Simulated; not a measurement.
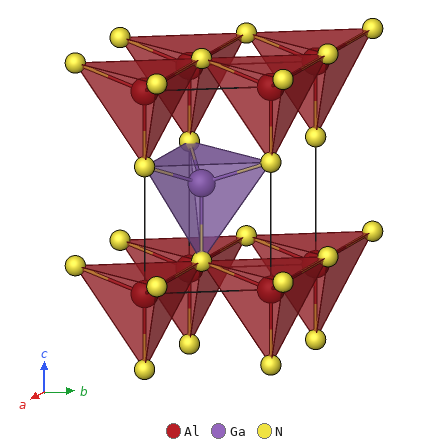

System: AlGaN₂, space group P3m1 (No. 156). The picture shows the cell.

Structure:
```xyz
4
Lattice="3.1434 0.0000 0.0000 -1.5717 2.7222 0.0000 0.0000 0.0000 5.0931" Properties=species:S:1:pos:R:3 pbc="T T T"
Al    0.0000    0.0000    5.0895
Ga    1.5717    0.9074    2.5328
N     1.5717    0.9074    0.5715
N     0.0000    0.0000    3.1963
```

Method: one atom of a crystal moved along a line, all else fixed, by plane-wave density functional theory with PAW datasets, free energies less that of the undisturbed cell; scalar-relativistic. Level: r2SCAN, no spin polarisation.

wave cutoff 500 eV; k mesh 12×12×6; occupations Gaussian; smearing width 0.05 eV; k shift (0, 0, 0) (mesh steps); start relaxed; moved atom 2; direction (0, 0, 1) (Cartesian unit vector).

Predict the energy change and force along the direction (sum over moved atoms) against displacement. The displacement takes the values −0.20, −0.12, −0.04, 0.00, 0.08, 0.16 Å.

The energy rises on both sides of the starting structure, which is therefore the lowest of these points. The energy change is 0.5262 eV/cell at displacement −0.20 Å and 0.2177 eV/cell at 0.16 Å; the lowest computed point is at displacement 0.00 Å (0.0000 eV/cell), and no other minimum shows among the points. The force along the direction (sum over moved atoms) falls from 5.91 eV/Å at displacement −0.20 Å to −2.46 eV/Å at 0.16 Å, and changes sign near 0.00 Å.

```
displacement (Å)  energy change (eV/cell)  force along the direction (sum over moved atoms) (eV/Å)
           -0.20                   0.5262                                                     5.91
           -0.12                   0.1719                                                     3.07
           -0.04                   0.0174                                                     0.89
            0.00                   0.0000                                                     0.00
            0.08                   0.0599                                                    -1.43
            0.16                   0.2177                                                    -2.46
```

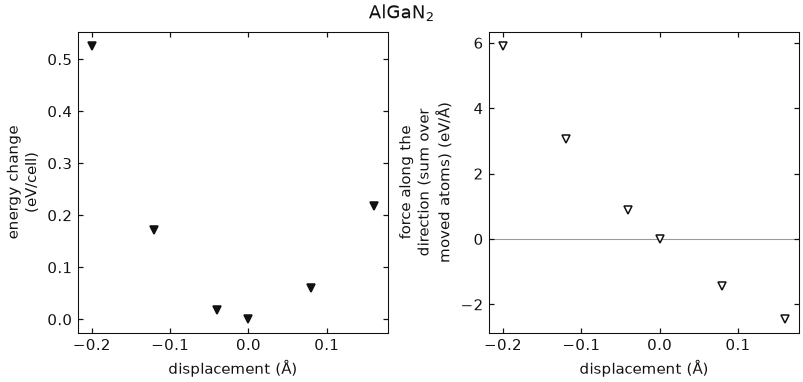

Timing: 6 of the runs behind this (r2SCAN single point; inputs of 4 atoms) took 4.4 to 31 s of wall time each (median 30 s), on 1 to 2 threads of Intel Xeon 6975P-C (Granite Rapids) or Intel Xeon at 2.5 GHz (Skylake/Cascade Lake). Launch command of the longest: `dft run input.yaml --threads 1 --pin off --max-ram 2560MiB --backend cpu --events-out ev --progress --plain --runs-dir out`. The hosts were shared with other jobs. The program was a development build.
